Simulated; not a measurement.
Structure data:

```
Te Rh
1.0
     3.99000    0.00000    0.00000
    -1.99500    3.45544    0.00000
     0.00000    0.00000    5.66000
Te Rh
2 2
Cartesian
  0.0000 2.3036 1.4150
  1.9950 1.1518 4.2450
  0.0000 0.0000 0.0000
  0.0000 0.0000 2.8300
```

Interpret the file: composition, symmetry and coordination.

The structure is one of TeRh. The atoms follow space group P6_3/mmc (No. 194); the Bravais lattice is primitive hexagonal. The prototype is nickel arsenide (NiAs) type. The cell comprises 2 formula units: 2 Te, 2 Rh. Each Te atom is coordinated by six Rh in a distorted trigonal prismatic arrangement at 2.70 Å. Rh is coordinated by six Te in a distorted octahedral arrangement at 2.70 Å. Some metal-metal contacts may not be counted. The bonds build a three-dimensional framework.

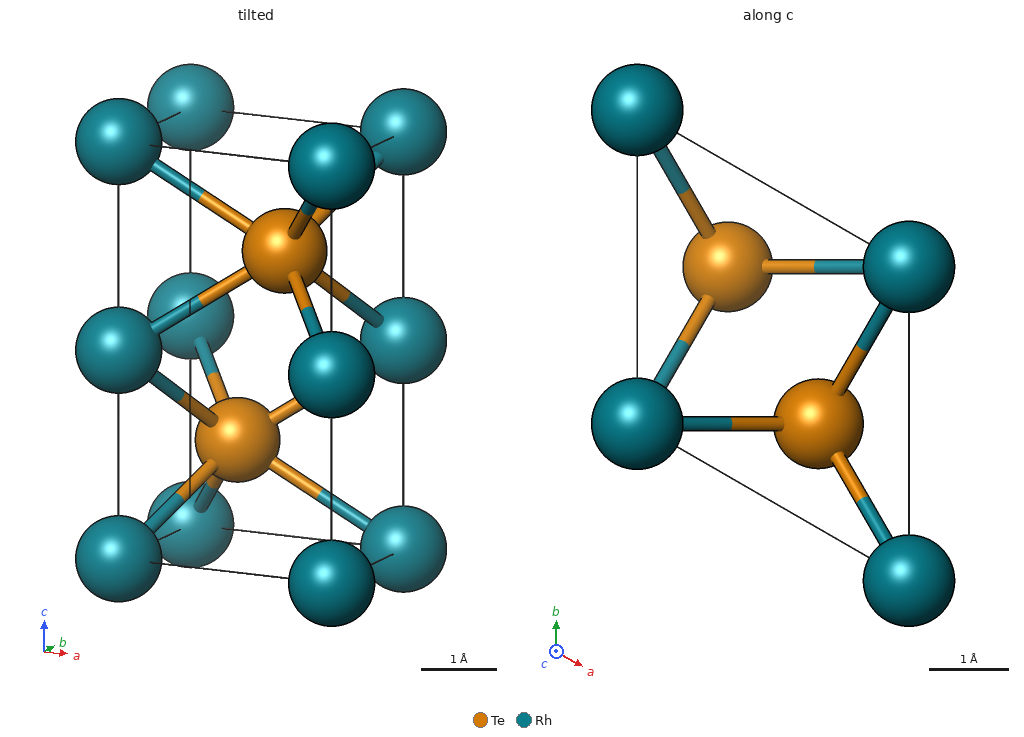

Crystal structure, ball-and-stick style, seen slightly off an axis and along the c axis. Atoms at the boundary of the conventional unit cell (the box) are drawn once for each face, edge or corner they touch.

Provenance: a structure as deposited in the Crystallography Open Database. Earlier steps of the study may have refined or changed the cell and positions. A calculation with the program used it as input.

At this level of theory the cell isn't at rest (compressed, at 6 GPa), so its distances can differ from those at equilibrium, the more so the softer the solid.

The run behind this (4 atoms in its input) took 6.8 s of wall time on 2 threads (processor not recorded). The program was a development build.
